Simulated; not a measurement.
Start from this file.

```cif
data_structure
_symmetry_space_group_name_H-M 'P 1'
_symmetry_Int_Tables_number 1
_cell_length_a 3.1219
_cell_length_b 3.1219
_cell_length_c 8.4208
_cell_angle_alpha 90.000
_cell_angle_beta 90.000
_cell_angle_gamma 90.000
_cell_volume 82.07
loop_
_atom_site_label
_atom_site_type_symbol
_atom_site_fract_x
_atom_site_fract_y
_atom_site_fract_z
_atom_site_occupancy
Al1 Al 0.00000 0.00000 0.65908 1
Al2 Al 0.50000 0.50000 0.84092 1
Ru1 Ru 0.00000 0.00000 0.00000 1
Al3 Al 0.50000 0.50000 0.15908 1
Al4 Al 0.00000 0.00000 0.34092 1
Ru2 Ru 0.50000 0.50000 0.50000 1
```

> What does this file describe?

The compound is Al₂Ru. Space group: I4/mmm (No. 139). Lattice: body-centred tetragonal. The cell comprises 2 formula units: 4 Al, 2 Ru.

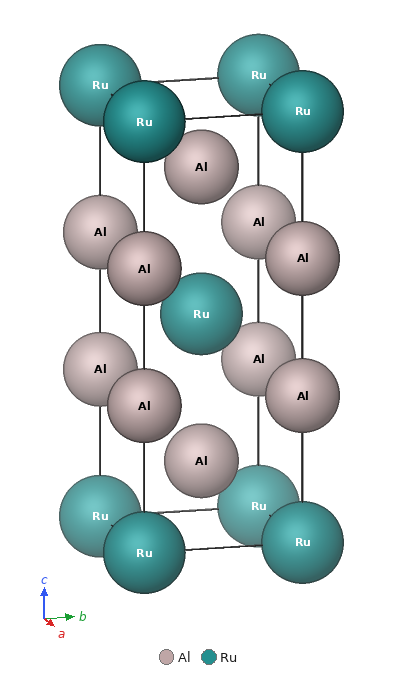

Crystal structure, spheres-only style, seen slightly off an axis. Thin lines show the conventional unit cell, with boundary atoms drawn in all their periodic places. Colours: aluminium light grey, ruthenium teal.

Starting structure: a structure listed in the Materials Project. What is shown is the relaxed result from the program, DFT PBEsol, scalar-relativistic, plane waves, PAW.

Run time: the PBEsol cell relaxation behind this (3 atoms in its input) needed 8.6 min of wall time on 2 threads of AMD EPYC 7R43 (Zen 3), with a peak memory of 1.8 GiB. Launch command: `dft run input.yaml --threads 2 --pin off --max-ram 5120MiB --backend cpu --events-out ev --progress --plain --runs-dir out`. The host was shared, and the program was a development build.
